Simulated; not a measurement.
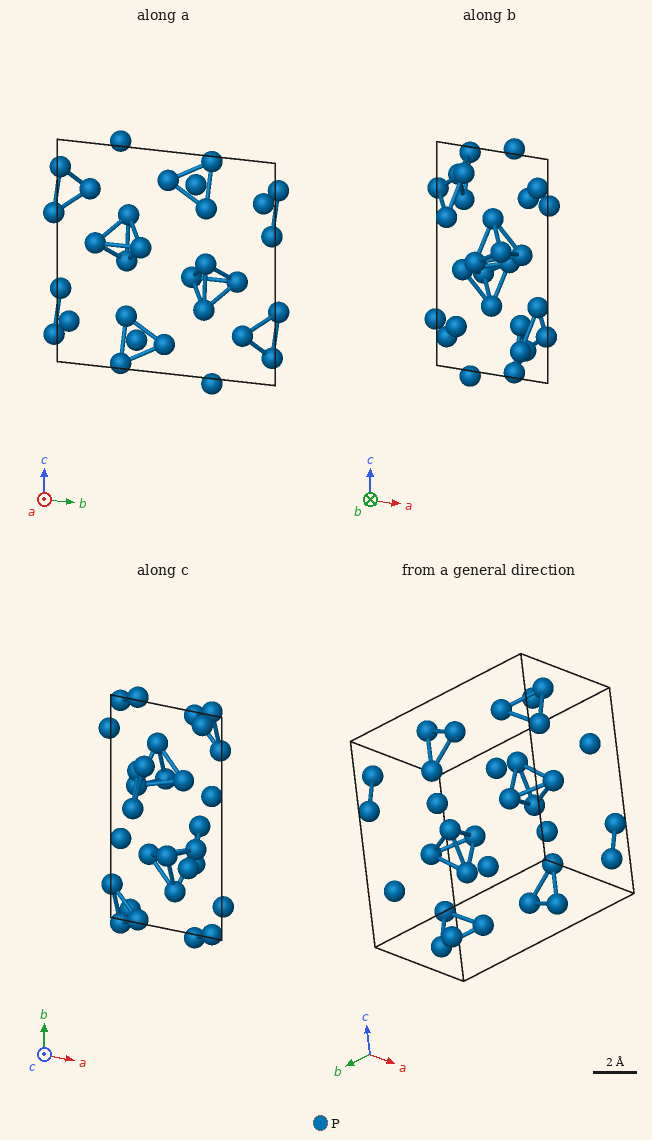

Crystal structure, ball-and-stick style, seen along the a axis, along the b axis, along the c axis and from a general direction. The frame is the conventional unit cell; atoms at its boundary are shown with their periodic copies.

The box has a = 5.334 Å, b = 10.391 Å, c = 10.446 Å, α = 94.62°, β = 98.15°, γ = 100.72°.

### How many atoms does the cell contain?

24 (phosphorus), counting shared atoms by their share.

### What is the coordination of P?

Each P has three P in a trigonal pyramidal arrangement at about 2.2 Å.

### Describe the connectivity.

The bonds build separate P4 groups.

The structure was taken from a measured structure from the Crystallography Open Database. Earlier steps of the study may have refined or changed the cell and positions. The program was used for an electronic-structure calculation on it.

Cost: the run behind this (24 atoms in its input, 3 SCF iterations) took 7.8 min on 4 threads of Intel Xeon at 2.7 GHz, with a peak memory of 3 GiB. The host was shared, and the program was a development build.
